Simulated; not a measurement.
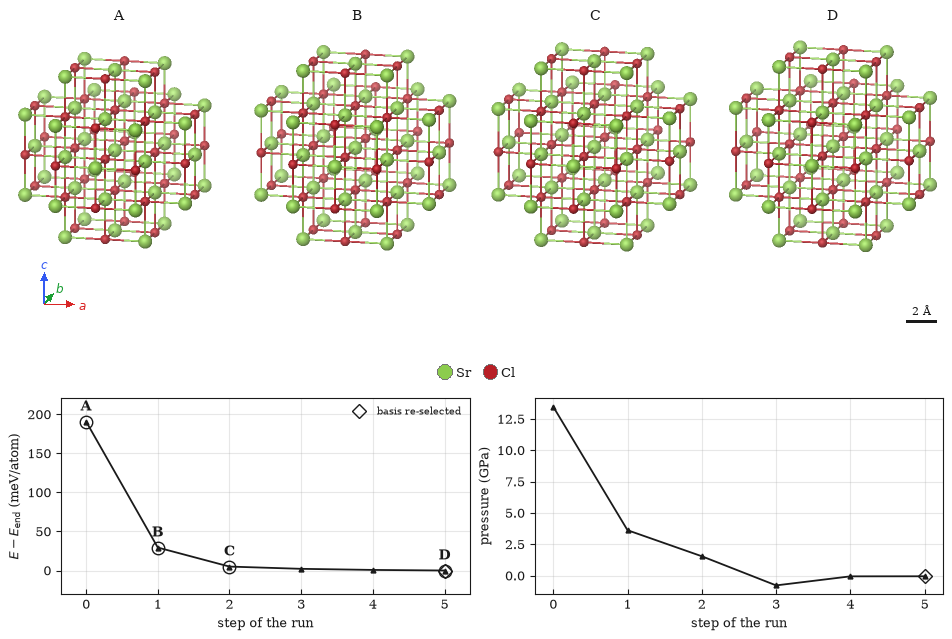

Frames of a relaxation of crystalline SrCl (a generated structure, set up in Fm-3m) (coarse preliminary run), marked on the history of the run. The picture is a ball-and-stick view of the conventional cell (4 times the calculation's cell), seen slightly off an axis. Lengths and directions refer to the drawn axes.

Case: S → Cl, Y → Sr on all its sites, cell and atoms relaxed.

All numbers below come from DFT r2SCAN, scalar-relativistic, plane waves, PAW.

Input
```yaml
crystal:
  lattice:
    - [0.0, 2.7759049313, 2.7759049313]
    - [2.7759049313, 0.0, 2.7759049313]
    - [2.7759049313, 2.7759049313, 0.0]
  atoms:
    - { symbol: Sr, position: [0.5, 0.5, 0.5] }
    - { symbol: Cl, position: [0.0, 0.0, 0.0] }
basis:
  ecutwfc: 500
kpoints:
  mp_grid: { grid: [6, 6, 6] }
hamiltonian:
  xc: r2scan
scf:
  occupations: { method: gaussian, width: 0.1 }
output:
  forces: true
  stress: true
  eigenvalues: true
relax:
  adjacent_minimum: "off"
  f_tol: 0.05
  max_steps: 60
  cell: { stress_tol: 0.5 }
```

Command:
```bash
dft run input.yaml --threads 1 --pin off --max-ram 2560MiB --backend cpu --events-out ev --progress --plain --runs-dir out
```

What happens along the run?

No atom moves by more than 0.005 Å relative to the cell. Cell: a = b = c 5.552 → 6.009 Å (+8.2 %). Volume +26.8 %. Near-neighbour distances that change, for instance: Sr1–Cl2 2.776 → 3.004 Å. The space group stays Fm-3m (No. 225). The energy falls by 191 meV per atom in 4 accepted moves (5 points after the start). All forces vanish by symmetry, so only the cell relaxes. The pressure goes from 13.48 to −0.05 GPa. The SCF was repeated once at an unchanged geometry on a basis and grid sized afresh for the cell, which shifted the energy by 0.7 meV per atom at most. Cost: 11 s on 1 thread of Arm Neoverse V2, on a shared host, peak memory 0.43 GiB. Energy changes below include the shifts from bases selected anew. From step 0 to 1: volume +15.3 %, energy −161 meV per atom. From step 1 to 2: volume +6.0 %, energy −24.4 meV per atom. From step 2 to 5: volume +3.7 %, energy −5.0 meV per atom.
